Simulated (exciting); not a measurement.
# A series of single points on Be

System: Be (Im-3m, 1 atom in the cell).
Method: Kohn-Sham DFT of a periodic cell, PBEsol, all-electron LAPW+lo, shipped species files, no spin polarisation (exciting sodium).

The 7 runs differ only in the geometry, by an even scaling of the cell at fixed fractional positions. The structure derives from a Materials Project entry.

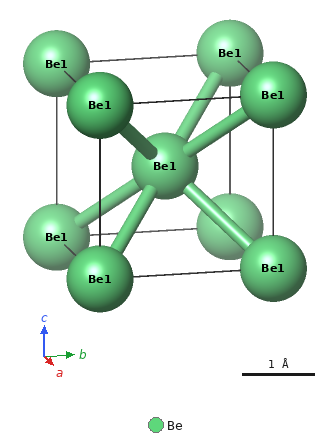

Figure 1. The structure of run 4 (ball-and-stick view of the cell 2 times as large as that of the calculation, set on its symmetry axes, seen slightly off an axis; atoms are numbered from 1 in the order of the input).

**Input of run 4**
```
<input>
  <title>Be</title>
  <structure speciespath="./" tshift="false">
    <crystal scale="1">
      <basevect>-2.368055398988 2.368055398988 2.368055398988</basevect>
      <basevect>2.368055398988 -2.368055398988 2.368055398988</basevect>
      <basevect>2.368055398988 2.368055398988 -2.368055398988</basevect>
    </crystal>
    <species speciesfile="Be.xml" rmt="1.45">
      <atom coord="0.000000000000 0.000000000000 0.000000000000"/>
    </species>
  </structure>
  <groundstate do="fromscratch" ngridk="15 15 15" rgkmax="7" gmaxvr="14" lmaxapw="10" lmaxmat="10" lmaxvr="8" xctype="GGA_PBE_SOL" stype="Fermi Dirac" swidth="0.00183747" nempty="8" ValenceRelativity="iora*" epsengy="1e-05" epspot="1e-05" maxscl="60" tforce="true" outputlevel="normal"/>
</input>
```

Command:
```bash
OMP_NUM_THREADS=1 exciting_smp
```

Run 6 has the same physical settings and fractional positions; its lattice vectors (Å) are:
```
  -1.269611    1.269611    1.269611
   1.269611   -1.269611    1.269611
   1.269611    1.269611   -1.269611
```

**Results, with one run withheld**

| run | volume per atom (Å³) | free energy per atom, from the lowest run given (meV) |
| --- | --- | --- |
| 1 | 7.399 | 6.75 |
| 2 | 7.556 | 2.00 |
| 3 | 7.714 | 0.00 |
| 4 | 7.871 | 0.58 |
| 5 | 8.029 | 3.48 |
| 6 | 8.186 | ? |
| 7 | 8.343 | 15.53 |

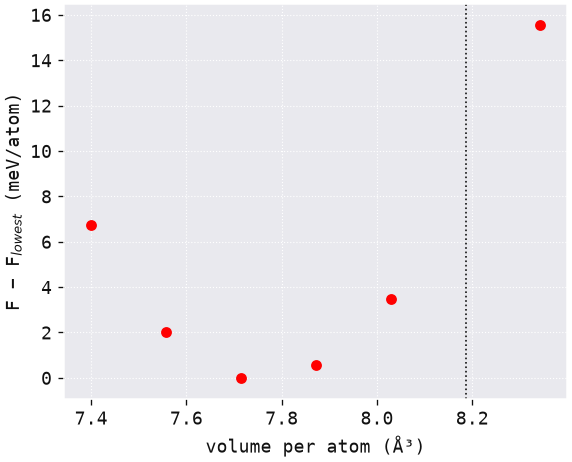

Figure 2. Free energy per atom of the runs given; the dotted line marks run 6.

Estimate the energy of run 6 from the others.

A cubic polynomial in V^(−2/3) (the Birch–Murnaghan form), fitted to the 6 runs given, misses them by at most 0.01 meV per atom. With x = V^(−2/3) − 0.25407 Å⁻², it reads F = 0.055722 − 240.42 x + 1.0491e+05 x² − 1.6003e+05 x³ (meV per atom). At run 6 it gives 8.53 meV per atom, and the run itself gives 8.53. The fit has its minimum at 7.756 Å³ per atom, where V d²F/dV² gives 125 GPa: the bulk modulus at this level, since symmetry fixes the shape and the positions.

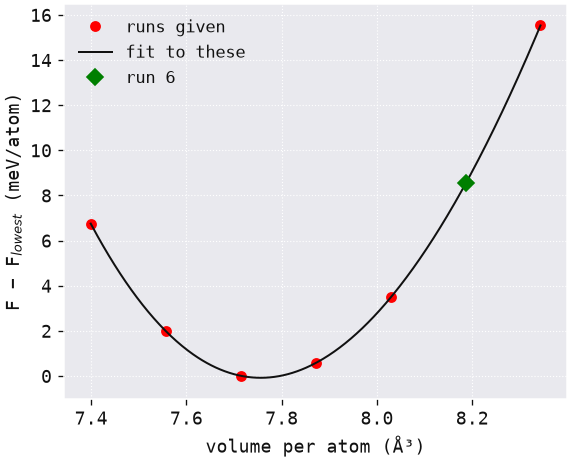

Figure 3. The fit and the withheld run.

**Some lines of the output (run 6)**
```
[...]
 Total energy                               :       -14.67714503
 Fermi energy                               :         0.29357539
 DOS at Fermi energy (states/Ha/cell)       :         4.01493972
 Absolute change in total energy   (target) :  0.571834E-03  ( 0.100000E-04)
 Total energy                               :       -14.67727885
 Fermi energy                               :         0.29357346
 DOS at Fermi energy (states/Ha/cell)       :         4.01499056
 Absolute change in total energy   (target) :  0.133825E-03  ( 0.100000E-04)
 Total energy                               :       -14.67728069
 Fermi energy                               :         0.29357344
 DOS at Fermi energy (states/Ha/cell)       :         4.01498940
 Absolute change in total energy   (target) :  0.183679E-05  ( 0.100000E-04)
 Total energy                               :       -14.67728068
 Absolute change in total energy   (target) :  0.874096E-08  ( 0.100000E-04)
```

Wall times: PBEsol equation of state (6 runs), 13 to 15 s each; PBEsol single point, 14 s. They ran on one thread of Arm Neoverse V2. Each time covers all that its run computed. The hosts were shared with other jobs, which can slow a run.
